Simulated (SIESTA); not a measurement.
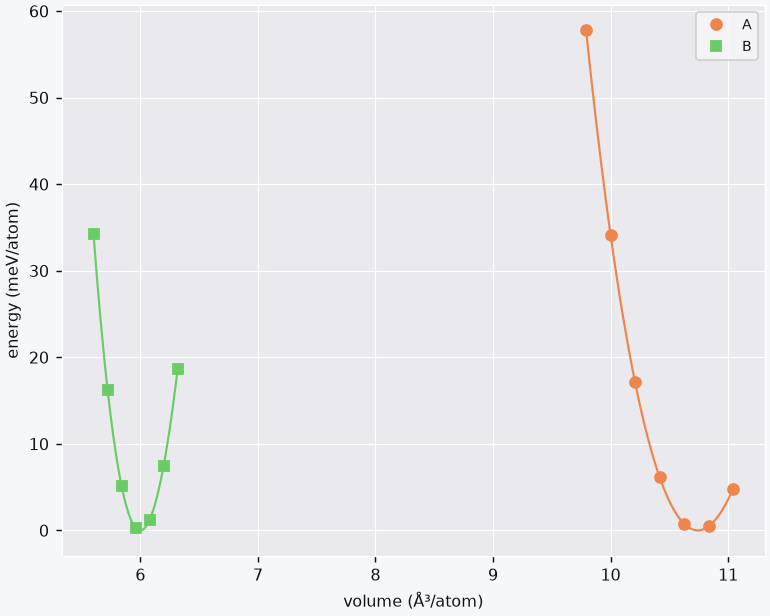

The figure compares two calculations of the energy against volume, each curve from its own zero. The first is for AlN, space group F-43m (No. 216).

The cell holds 2 atoms.

Method: DFT in numerical atomic orbitals with pseudopotentials, no spin polarisation; energies at scaled volumes of the given cell, shape and fractions fixed, counted from the fit's minimum, third-order Birch-Murnaghan fit (SIESTA 5.4.2). Level: PBE.

```
         setting                                                                     value
          k mesh                                                                  10×10×10
     occupations                                                               Fermi–Dirac
  smearing width                                                                   0.05 eV
      potentials  PseudoDojo 0.4 standard, converted to PSML, two zetas on semicore shells
program settings                                             basis DZP, mesh cutoff 800 Ry
```

In the second, Al is replaced by B on all its sites, which gives BN in the same structure. The second calculation uses k mesh 13×13×13.

**Which of A and B is the second calculation, and what did the change do?**

B. The equilibrium volume falls from 10.74 to 6.00 Å³/atom (−44 %) and the bulk modulus rises from 192 to 380 GPa (+98 %).

For both, limits of the calculation: mulliken charges of long orbitals.

V0 and the bulk modulus come from third-order Birch–Murnaghan fits.

Timing: of two timed runs behind this (PBE equation of state; inputs of 2 atoms), the shorter needed 12 min of wall time and the longer 30 min, on one thread of Arm Neoverse V1 or Intel Xeon at 2.5 GHz (Skylake/Cascade Lake). The hosts were shared, so the times are rough.
